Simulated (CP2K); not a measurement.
**K2Te: 6 runs along one coordinate**

System: K2Te (Fm-3m, 3 atoms in the cell).
Method: Kohn-Sham DFT of a periodic cell, PBEsol, GTH-PBE with UZH-TZVP basis, no spin polarisation (CP2K 2026.2).

The 6 runs differ only in the geometry, by an even scaling of the cell at fixed fractional positions. The structure derives from an entry of the Crystallography Open Database.

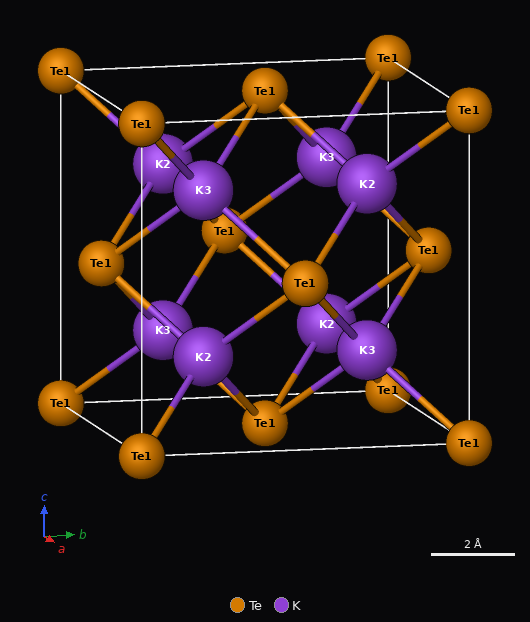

Figure 1. The structure of run 4 (ball-and-stick view of the cell 4 times as large as that of the calculation, set on its symmetry axes, seen slightly off an axis; atoms are numbered from 1 in the order of the input). An atom can appear more than once, as a periodic image.

## Input of run 4
```
&GLOBAL
  PROJECT k2te_eos
  RUN_TYPE ENERGY_FORCE
  PRINT_LEVEL LOW
&END GLOBAL
&FORCE_EVAL
  METHOD QS
  STRESS_TENSOR ANALYTICAL
  &DFT
    BASIS_SET_FILE_NAME BASIS_MOLOPT_UZH
    POTENTIAL_FILE_NAME POTENTIAL_UZH
    WFN_RESTART_FILE_NAME previous-RESTART.kp
    &MGRID
      CUTOFF 450
      REL_CUTOFF 60
      NGRIDS 4
    &END MGRID
    &QS
      METHOD GPW
      EPS_DEFAULT 1.0E-9
    &END QS
    &KPOINTS
      SCHEME MONKHORST-PACK 6 6 6
      GAMMA_CENTERED T
      SYMMETRY T
      SYMMETRY_BACKEND SPGLIB
    &END KPOINTS
    &SCF
      SCF_GUESS RESTART
      EPS_SCF 1.0E-6
      MAX_SCF 100
      ADDED_MOS 12
      CHOLESKY OFF
      EPS_EIGVAL 1.0E-7
      &DIAGONALIZATION ON
        ALGORITHM STANDARD
      &END DIAGONALIZATION
      &MIXING ON
        METHOD BROYDEN_MIXING
        ALPHA 0.4
        BETA 1.5
        NBUFFER 8
      &END MIXING
      &SMEAR ON
        METHOD FERMI_DIRAC
        ELECTRONIC_TEMPERATURE 1160.45
      &END SMEAR
    &END SCF
    &XC
      &XC_FUNCTIONAL
        &GGA_X_PBE_SOL
        &END GGA_X_PBE_SOL
        &GGA_C_PBE_SOL
        &END GGA_C_PBE_SOL
      &END XC_FUNCTIONAL
    &END XC
    &PRINT
      &KPOINTS ON
      &END KPOINTS
      &MULLIKEN ON
      &END MULLIKEN
      &MO ON
        ENERGIES T
        OCCUPATION_NUMBERS T
        &EACH
          QS_SCF 0
        &END EACH
        ADD_LAST NUMERIC
      &END MO
    &END PRINT
  &END DFT
  &SUBSYS
    &CELL
      A 5.8025099933 0.0000000000 0.0000000000
      B 2.9012549966 5.0251210599 0.0000000000
      C 2.9012549966 1.6750403533 4.7377295703
      PERIODIC XYZ
    &END CELL
    &COORD
      Te  0.0000000000 0.0000000000 0.0000000000
      K   8.7037649899 5.0251210599 3.5532971777
      K   2.9012549966 1.6750403533 1.1844323926
    &END COORD
    &KIND Te
      BASIS_SET TZVP-MOLOPT-PBE-GTH-q6
      POTENTIAL GTH-PBE-q6
    &END KIND
    &KIND K
      BASIS_SET TZVP-MOLOPT-PBE-GTH-q9
      POTENTIAL GTH-PBE-q9
    &END KIND
    &PRINT
      &ATOMIC_COORDINATES ON
      &END ATOMIC_COORDINATES
      &CELL ON
      &END CELL
    &END PRINT
  &END SUBSYS
  &PRINT
    &FORCES ON
    &END FORCES
    &STRESS_TENSOR ON
    &END STRESS_TENSOR
  &END PRINT
&END FORCE_EVAL
```

Command:
```bash
OMP_NUM_THREADS=1 cp2k.psmp -i k2te_eos.inp -o k2te_eos.out
```

Lattice vectors (Å) and fractional positions of run 4:
```
   5.802510    0.000000    0.000000
   2.901255    5.025121    0.000000
   2.901255    1.675040    4.737730
Te  0.000000  0.000000  0.000000
K   0.750000  0.750000  0.750000
K   0.250000  0.250000  0.250000
```

Run 2 differs from it as follows:
```diff
-      A 5.8025099933 0.0000000000 0.0000000000
-      B 2.9012549966 5.0251210599 0.0000000000
-      C 2.9012549966 1.6750403533 4.7377295703
+      A 5.6864285182 0.0000000000 0.0000000000
+      B 2.8432142591 4.9245915536 0.0000000000
+      C 2.8432142591 1.6415305178 4.6429494428
-      K   8.7037649899 5.0251210599 3.5532971777
-      K   2.9012549966 1.6750403533 1.1844323926
+      K   8.5296427773 4.9245915536 3.4822120821
+      K   2.8432142591 1.6415305178 1.1607373607
```

## Results, with one run withheld

```csv
run,volume per atom (Å³),"free energy per atom, from the lowest run given (meV)",pressure (GPa),gap on the mesh (eV)
1,42.436,6.25,0.91,2.21
2,43.339,?,?,?
3,44.242,0.00,0.23,2.12
4,46.048,0.64,−0.32,2.03
5,46.951,3.12,−0.55,1.99
6,47.854,6.84,−0.76,1.95
```

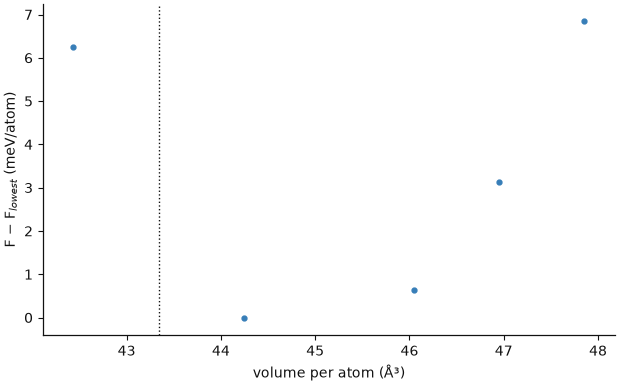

Figure 2. Free energy per atom of the runs given; the dotted line marks run 2.

Fit the runs given and predict run 2.

A cubic polynomial in V^(−2/3) (the Birch–Murnaghan form), fitted to the 5 runs given, misses them by under 0.01 meV per atom. With x = V^(−2/3) − 0.07854 Å⁻², it reads F = −0.26286 − 797.74 x + 7.0013e+05 x² + 1.5785e+06 x³ (meV per atom). At run 2 it gives 2.17 meV per atom, and the run itself gives 2.16. The slope of the fit gives a pressure −dF/dV of 0.55 GPa there, and the run prints 0.55 GPa. The fit has its minimum at 44.943 Å³ per atom, where V d²F/dV² gives 13.9 GPa: the bulk modulus at this level, since symmetry fixes the shape and the positions. The gap on the mesh goes, without turning, from 2.21 eV in run 1 to 1.95 eV in run 6; run 2 has 2.16 eV. These are gaps of this functional on this mesh, which can miss the band edges; they aren't the measured gap.

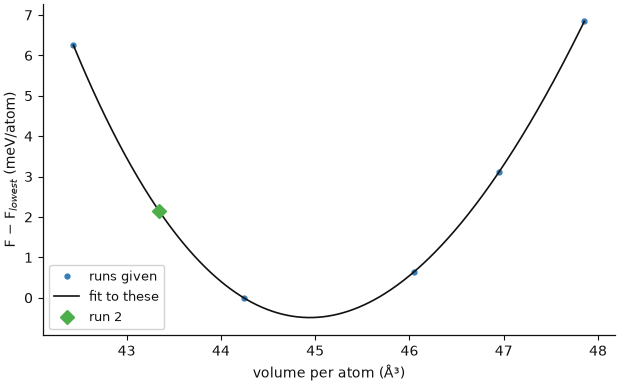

Figure 3. The fit and the withheld run.

## Some lines of the output (run 2)
```
[...]
 CELL| Volume [angstrom^3]:                                           130.018082
 CELL_REF| Volume [angstrom^3]:                                       130.018082
                        Smear method:                                FERMI_DIRAC
  Step     Update method      Time    Convergence         Total energy    Change
  Fermi energy:                                                 0.09520121336993
  Total energy:                                               -64.65301326647597
  Total energy (extrapolated to T->0):                        -64.65301313467077
 MO| E(Fermi):            0.095201 a.u.          2.590557 eV
```

Run times: 6 timed runs behind this (PBEsol single point; inputs of 3 atoms) took 33 to 38 s of wall time each (median 36 s), on one thread of Intel Xeon Platinum 8488C (Sapphire Rapids). The hosts were shared, so the times are rough.
